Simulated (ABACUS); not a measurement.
## Run report: GaAs, geometry relaxation (part 1 of 2)

- system: GaAs (F-43m, 2 atoms in the cell)
- method: Kohn-Sham DFT of a periodic cell, r2SCAN, SG15 ONCV 1.2 PBE, no spin polarisation (ABACUS 3.10.1)

The structure derives from an entry of the Crystallography Open Database.

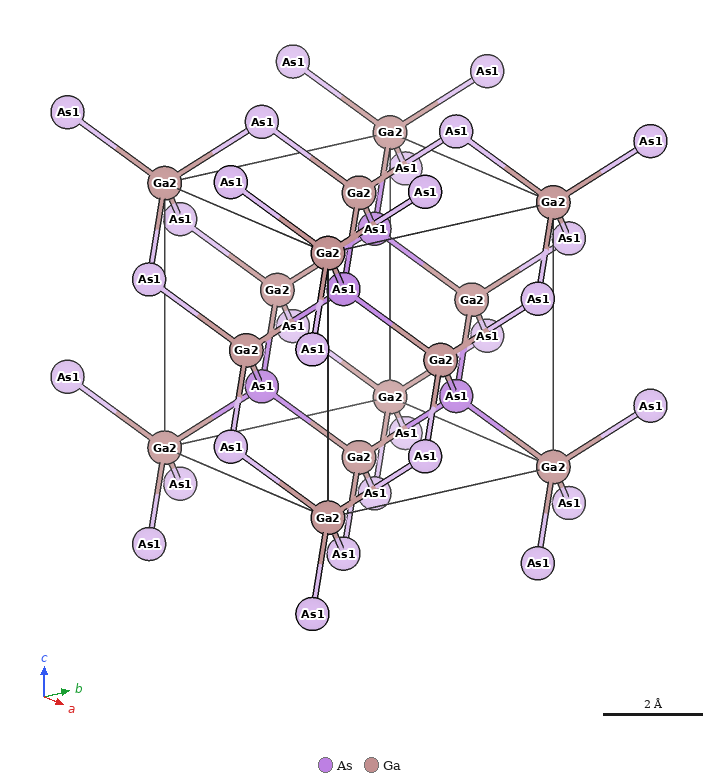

The structure as given in the input (ball-and-stick view of the cell 4 times as large as that of the calculation, set on its symmetry axes, seen at an oblique angle; neighbours outside the cell are drawn fainter; atoms are numbered from 1 in the order of the input). Near neighbours in the crystal (not all of them lie inside the picture): As has 4 Ga at 2.45 Å; Ga has 4 As at 2.45 Å.

## Summary

| quantity | value |
| --- | --- |
| outcome | converged |
| space group (tolerance 0.01 Å) | F-43m (216) |
| electrons treated | 18 |
| free energy | −1943.4426 eV |
| Fermi energy | 7.399 eV |
| gap on the k-point mesh | 0.61 eV |
| pressure | 0.00 GPa |
| final volume | 45.09 Å³ |
| largest force (length of the vector) at the end | under 0.001 eV/Å |
| final cell | a = 3.995 Å, b = 3.995 Å, c = 3.995 Å, α = 60.00°, β = 60.00°, γ = 60.00° |
| hardware | 4 threads of Intel Xeon (Sapphire Rapids), 16 GiB of memory available, shared host |

## Input
```
INPUT_PARAMETERS
suffix              GaAs
calculation         cell-relax
basis_type          pw
pseudo_dir          ./
symmetry            1
dft_functional      MGGA_X_R2SCAN+MGGA_C_R2SCAN
ecutwfc             97
pseudo_rcut         10
nspin               1
nbands              13
ks_solver           dav
smearing_method     fd
smearing_sigma      0.00367493
scf_thr             1e-08
scf_nmax            100
mixing_type         broyden
mixing_beta         0.7
cal_force           1
cal_stress          1
mixing_tau          1
relax_nmax          60
force_thr_ev        0.005
relax_method        cg
out_stru            1
stress_thr          0.5
kpar                4
```

## File STRU
```
ATOMIC_SPECIES
As 74.9216 As_ONCV_PBE-1.2.upf
Ga 69.7230 Ga_ONCV_PBE-1.2.upf

LATTICE_CONSTANT
1.8897261246

LATTICE_VECTORS
0.0000000000 2.8268500000 2.8268500000
2.8268500000 0.0000000000 2.8268500000
2.8268500000 2.8268500000 0.0000000000

ATOMIC_POSITIONS
Direct

As
0.0
1
0.7500000000 0.7500000000 0.7500000000 1 1 1

Ga
0.0
1
0.0000000000 0.0000000000 0.0000000000 1 1 1
```

## File KPT
```
K_POINTS
0
Gamma
5 5 5 0 0 0
```

Launched with:
```bash
OMP_NUM_THREADS=1 mpirun -np 4 abacus > log
```

## Output
```
ABACUS v3.10.1

               Atomic-orbital Based Ab-initio Computation at UStc

 ------------------------------------------------------------------------------------

 READING GENERAL INFORMATION
                           global_out_dir = OUT.GaAs/
                           global_in_card = INPUT
                               pseudo_dir = ./
                              orbital_dir =
                                    DSIZE = 4
                                    GSIZE = 1

 READING UNITCELL INFORMATION
                                    ntype = 2
                  lattice constant (Bohr) = 1.88973
              lattice constant (Angstrom) = 1

 READING ATOM TYPE 1
                               atom label = As
                      L=0, number of zeta = 1
                      L=1, number of zeta = 1
                      L=2, number of zeta = 1
             number of atom for this type = 1

 READING ATOM TYPE 2
                               atom label = Ga
                      L=0, number of zeta = 1
                      L=1, number of zeta = 1
                      L=2, number of zeta = 1
             number of atom for this type = 1

                        TOTAL ATOM NUMBER = 2
DIRECT COORDINATES
    atom                   x                   y                   z     mag                  vx                  vy                  vz
taud_As1            0.7500000000        0.7500000000        0.7500000000  0.0000        0.0000000000        0.0000000000        0.0000000000
taud_Ga1            0.0000000000        0.0000000000        0.0000000000  0.0000        0.0000000000        0.0000000000        0.0000000000

                          Volume (Bohr^3) = 304.884
                             Volume (A^3) = 45.1791

 Lattice vectors: (Cartesian coordinate: in unit of a_0)
                   +0            +2.82685            +2.82685
             +2.82685                  +0            +2.82685
             +2.82685            +2.82685                  +0
 Reciprocal vectors: (Cartesian coordinate: in unit of 2 pi/a_0)
            -0.176875           +0.176875           +0.176875
            +0.176875           -0.176875           +0.176875
            +0.176875           +0.176875           -0.176875
 The esolver type has been set to : ksdft_pw

                PAO radial cut off (Bohr) = 10

 Read in pseudopotential file is As_ONCV_PBE-1.2.upf
                     pseudopotential type = NC
          exchange-correlation functional = PBE
                 nonlocal core correction = 0
                        valence electrons = 5
                                     lmax = 2
                           number of zeta = 0
                     number of projectors = 6
                           L of projector = 0
                           L of projector = 0
                           L of projector = 1
                           L of projector = 1
                           L of projector = 2
                           L of projector = 2
 XC functional updated to : MGGA_X_R2SCAN+MGGA_C_R2SCAN
          exchange-correlation functional = MGGA_X_R2SCAN+MGGA_C_R2SCAN
                PAO radial cut off (Bohr) = 10

 Read in pseudopotential file is Ga_ONCV_PBE-1.2.upf
                     pseudopotential type = NC
          exchange-correlation functional = PBE
                 nonlocal core correction = 0
                        valence electrons = 13
                                     lmax = 2
                           number of zeta = 0
                     number of projectors = 6
                           L of projector = 0
                           L of projector = 0
                           L of projector = 1
                           L of projector = 1
                           L of projector = 2
                           L of projector = 2
 XC functional updated to : MGGA_X_R2SCAN+MGGA_C_R2SCAN
          exchange-correlation functional = MGGA_X_R2SCAN+MGGA_C_R2SCAN
     initial pseudo atomic orbital number = 0

 SETUP THE ELECTRONS NUMBER
            electron number of element As = 5
      total electron number of element As = 5
            electron number of element Ga = 13
      total electron number of element Ga = 13
            AUTOSET number of electrons:  = 18
                           occupied bands = 9
                                   NBANDS = 13
                                   NLOCAL = 18

%%%%%%%%%%%%%%%%%%%%%%%%%%%%%%%%%%%%%%%%%%%%%%%%%%%%%%%%%%%%%%%%%%%%%%%%%%%%%%%%%%%%%%%%%%%%%%%%%%%%%%%%%%
 Warning: the number of valence electrons in pseudopotential > 3 for Ga: [Ar] 3d10 4s2 4p1
 Pseudopotentials with additional electrons can yield (more) accurate outcomes, but may be less efficient.
 If you're confident that your chosen pseudopotential is appropriate, you can safely ignore this warning.
%%%%%%%%%%%%%%%%%%%%%%%%%%%%%%%%%%%%%%%%%%%%%%%%%%%%%%%%%%%%%%%%%%%%%%%%%%%%%%%%%%%%%%%%%%%%%%%%%%%%%%%%%%

 SETUP THE PLANE WAVE BASIS
 energy cutoff for charge/potential (unit:Ry) = 388
            fft grid for charge/potential = [ 48, 48, 48 ]
                        fft grid division = [ 1, 1, 1 ]
        big fft grid for charge/potential = [ 48, 48, 48 ]
                                     nbxx = 110592
                                     nrxx = 110592

 SETUP PLANE WAVES FOR CHARGE/POTENTIAL
                    number of plane waves = 39237
                         number of sticks = 1519

 PARALLEL PW FOR CHARGE/POTENTIAL
     PROC   COLUMNS(POT)             PW
        1           1519          39237
 --------------- sum -------------------
        1           1519          39237
                            number of |g| = 376
                                  max |g| = 35.0391
                                  min |g| = 0

----------- Double Check Mixing Parameters Begin ------------
mixing_type: broyden
mixing_beta: 0.7
mixing_gg0: 1
mixing_gg0_min: 0.1
mixing_ndim: 8
----------- Double Check Mixing Parameters End ------------

 LATTICE VECTORS: (CARTESIAN COORDINATE: IN UNIT OF A0)
                   +0            +2.82685            +2.82685
             +2.82685                  +0            +2.82685
             +2.82685            +2.82685                  +0
                       right hand lattice = 1
                                   NORM_A = 3.99777
                                   NORM_B = 3.99777
                                   NORM_C = 3.99777
                           ALPHA (DEGREE) = 60
                           BETA  (DEGREE) = 60
                           GAMMA (DEGREE) = 60

 The lattice vectors have been changed (STRU_SIMPLE.cif)

(for optimal symmetric configuration:)
                             BRAVAIS TYPE = 3
                     BRAVAIS LATTICE NAME = 03. Cubic F (face-centered)
                                    ibrav = 3
                                    IBRAV = 3
                                  BRAVAIS = FACE CENTERED CUBIC
                       LATTICE CONSTANT A = 5.6537
Original cell was already a primitive cell.
                        ROTATION MATRICES = 48
              PURE POINT GROUP OPERATIONS = 24
                   SPACE GROUP OPERATIONS = 24
                                       C2 = 3
                                       C3 = 8
                                       C4 = 0
                                       C6 = 0
                                       S1 = 6
                                       S3 = 0
                                       S4 = 6
                                       S6 = 0
                              POINT GROUP = T_d
                                       C2 = 3
                                       C3 = 8
                                       C4 = 0
                                       C6 = 0
                                       S1 = 6
                                       S3 = 0
                                       S4 = 6
                                       S6 = 0
               POINT GROUP IN SPACE GROUP = T_d

 SETUP K-POINTS
                                    nspin = 1
                   Input type of k points = Monkhorst-Pack(Gamma)
                                   nkstot = 125
                       right hand lattice = 1
(for reciprocal lattice: )
                             BRAVAIS TYPE = 2
                     BRAVAIS LATTICE NAME = 02. Cubic I (body-centered)
                                    ibrav = 2
                       right hand lattice = 1
(for k-lattice: )
                             BRAVAIS TYPE = 2
                     BRAVAIS LATTICE NAME = 02. Cubic I (body-centered)
                                    ibrav = 2
                       right hand lattice = 1
                        ROTATION MATRICES = 48
                               nkstot_ibz = 10
K-POINTS REDUCTION ACCORDING TO SYMMETRY
     IBZ    DIRECT_X    DIRECT_Y    DIRECT_Z  WEIGHT  ibz2bz
       1  0.00000000  0.00000000  0.00000000  0.0080       0
       2  0.20000000  0.20000000  0.20000000  0.0640       1
       3  0.40000000  0.40000000  0.40000000  0.0640       2
       4  0.20000000  0.20000000  0.00000000  0.0480       6
       5  0.40000000  0.40000000  0.20000000  0.1920       7
       6 -0.40000000  0.40000000  0.40000000  0.1920       8
       7  0.40000000  0.20000000  0.20000000  0.0960       9
       8  0.40000000  0.40000000  0.00000000  0.0480      12
       9 -0.20000000  0.40000000  0.40000000  0.0960      13
      10 -0.40000000  0.40000000  0.20000000  0.1920      38

                               nkstot now = 10
[... K-POINTS DIRECT COORDINATES: 10 rows ...]

           k-point number in this process = 3
       minimum distributed K point number = 2
[... stars of the k points ...]

[... K-POINTS CARTESIAN COORDINATES: 3 rows ...]

[... K-POINTS DIRECT COORDINATES: 3 rows ...]

 SETUP PLANE WAVES FOR WAVE FUNCTIONS
     energy cutoff for wavefunc (unit:Ry) = 97
              fft grid for wave functions = [ 48, 48, 48 ]
                    number of plane waves = 5601
                         number of sticks = 421

 PARALLEL PW FOR WAVE FUNCTIONS
     PROC   COLUMNS(POT)             PW
        1            421           5601
 --------------- sum -------------------
        1            421           5601

 SETUP NONLOCAL PSEUDOPOTENTIALS IN PLANE WAVE BASIS
 As non-local projectors:
 projector 1 L=0
 projector 2 L=0
 projector 3 L=1
 projector 4 L=1
 projector 5 L=2
 projector 6 L=2
 Ga non-local projectors:
 projector 1 L=0
 projector 2 L=0
 projector 3 L=1
 projector 4 L=1
 projector 5 L=2
 projector 6 L=2
      TOTAL NUMBER OF NONLOCAL PROJECTORS = 36

 Init Non-Local PseudoPotential table :
 Init Non-Local-Pseudopotential done.

                                     npwx = 4957

 -------------------------------------------
 STEP OF RELAXATION : 1
 -------------------------------------------
                                 init_chg = atomic

 PW ALGORITHM --------------- ION=   1  ELEC=   1--------------------------------
 Notice: Threshold on eigenvalues was too large.
 hsover_error=0.18 > DRHO=0.106355
 Origin diag ethr = 0.01
 New diag ethr = 0.000590861

 Density error is 0.091760217894
                          Error Threshold = 0.000590860582503
----------------------------------------------------------
     Energy           Rydberg                 eV
----------------------------------------------------------
 E_KohnSham     -142.7256599315      -1941.8822258789
 E_Harris       -143.3561948663      -1950.4610937806
 E_Fermi        0.5075567758         6.9056642095
----------------------------------------------------------

 PW ALGORITHM --------------- ION=   1  ELEC=   2--------------------------------

 Density error is 0.0106378990624
                          Error Threshold = 0.0005097789883
----------------------------------------------------------
     Energy           Rydberg                 eV
----------------------------------------------------------
 E_KohnSham     -142.8237878141      -1943.2173242153
 E_Harris       -141.4078446281      -1923.9524288405
 E_Fermi        0.5302120242         7.2139046769
----------------------------------------------------------

 PW ALGORITHM --------------- ION=   1  ELEC=   3--------------------------------

 Density error is 0.00120448735207
                          Error Threshold = 5.90994392354e-05
----------------------------------------------------------
     Energy           Rydberg                 eV
----------------------------------------------------------
 E_KohnSham     -142.8397652180      -1943.4347079469
 E_Harris       -142.5217617281      -1939.1080485006
 E_Fermi        0.5353327665         7.2835759503
----------------------------------------------------------

 PW ALGORITHM --------------- ION=   1  ELEC=   4--------------------------------

 Density error is 6.68643938554e-05
                          Error Threshold = 6.6915964004e-06
----------------------------------------------------------
     Energy           Rydberg                 eV
```
